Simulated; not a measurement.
The cell of K3BrO in space group Pm-3m. The cell is taken from the input geometry of an electronic-structure calculation (not necessarily at equilibrium).

```cif
data_structure
_symmetry_space_group_name_H-M 'Pm-3m'
_symmetry_Int_Tables_number 221
_cell_length_a 5.1903
_cell_length_b 5.1903
_cell_length_c 5.1903
_cell_angle_alpha 90.000
_cell_angle_beta 90.000
_cell_angle_gamma 90.000
_cell_volume 139.82
loop_
_atom_site_label
_atom_site_type_symbol
_atom_site_symmetry_multiplicity
_atom_site_Wyckoff_symbol
_atom_site_fract_x
_atom_site_fract_y
_atom_site_fract_z
_atom_site_occupancy
K1 K 3 d 0.00000 0.00000 0.50000 1
Br1 Br 1 b 0.50000 0.50000 0.50000 1
O1 O 1 a 0.00000 0.00000 0.00000 1
```

At each point the valence sum V of a K+ ion is computed from the anions within 5 Å (s = exp((R0 − d)/b), R0 fitted to published crystal structures with b = 0.37 Å; R0: K+–Br 2.661 Å, K+–O 2.088 Å). The other K+ ions are ignored. This is an empirical screen for pathways, not an energy calculation.

> Along which directions could K+ move by this screen (counting the regions that come within 0.6 Å of a K site)?

From a mismatch of about 0.50 v.u. the regions form a three-dimensional network. These are grid estimates, good to about 0.1 v.u.

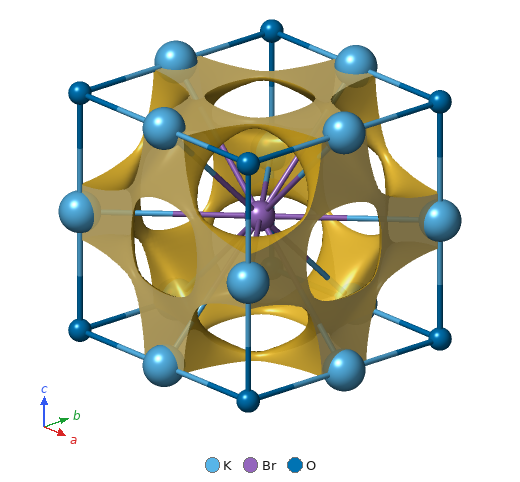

Bond-valence mismatch map for K+ in K₃BrO (Pm-3m, No. 221): the yellow surface encloses the points where |V − 1| < 0.6 v.u. (1×1×1 cells, view from a free direction). Pale faces close the region where the drawn box cuts it. At this level they form a three-dimensional network.

> What is the valence sum at the K sites themselves?

0.77 v.u., against the formal 1.

Run time: the PBE single point behind this (5 atoms in its input) took 5.2 s (wall time) on one thread (processor not recorded). Launch command: `dft run input.yaml --threads 1 --pin off --max-ram 1228MiB --backend cpu --events-out ev --progress --plain --runs-dir out`. The program was a development build.
